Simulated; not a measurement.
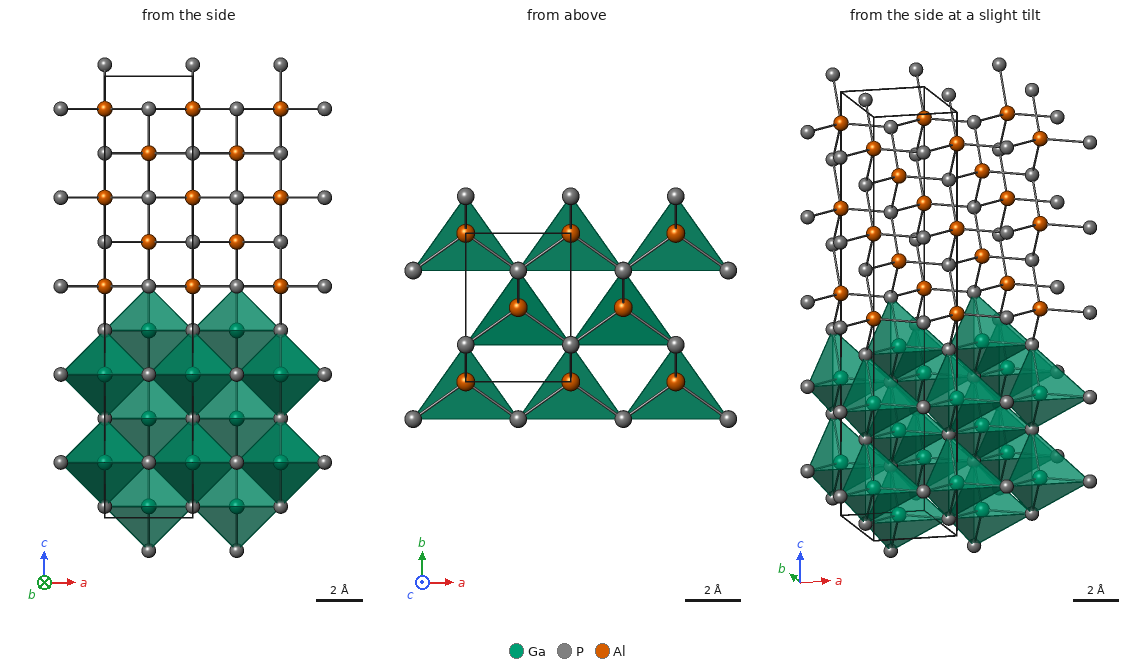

A polyhedral picture of a periodic stack of two materials, seen from the side, from above and from the side at a slight tilt; the box is the simulation cell in a reduced setting, and 2×1 cells are drawn in the plane (a layer on the cell's face shows at both ends).

**Name the layers and the planes on which they meet.**

GaP (1 1 0) (F-43m, 10 atoms) and AlP (1 1 0) (F-43m, 10 atoms).

**Give the in-plane cell and the period of the stack.**

The in-plane vectors are 3.85 and 5.45 Å long, those of GaP, to which AlP is strained; the stack repeats after 19.4 Å.

The atoms and the stacking vector were relaxed with DFT r2SCAN, scalar-relativistic, plane waves, PAW, the in-plane cell held. The two parents, named as they started, are listed structures, not always the stable forms, and thin layers can change their stacking on relaxation.

Cost: the r2SCAN cell relaxation behind this (20 atoms in its input) took 5.7 min of wall time on 2 threads of Arm Neoverse V1, with a peak memory of 2.2 GiB. The host was shared, so the time is rough. The program was a development build.
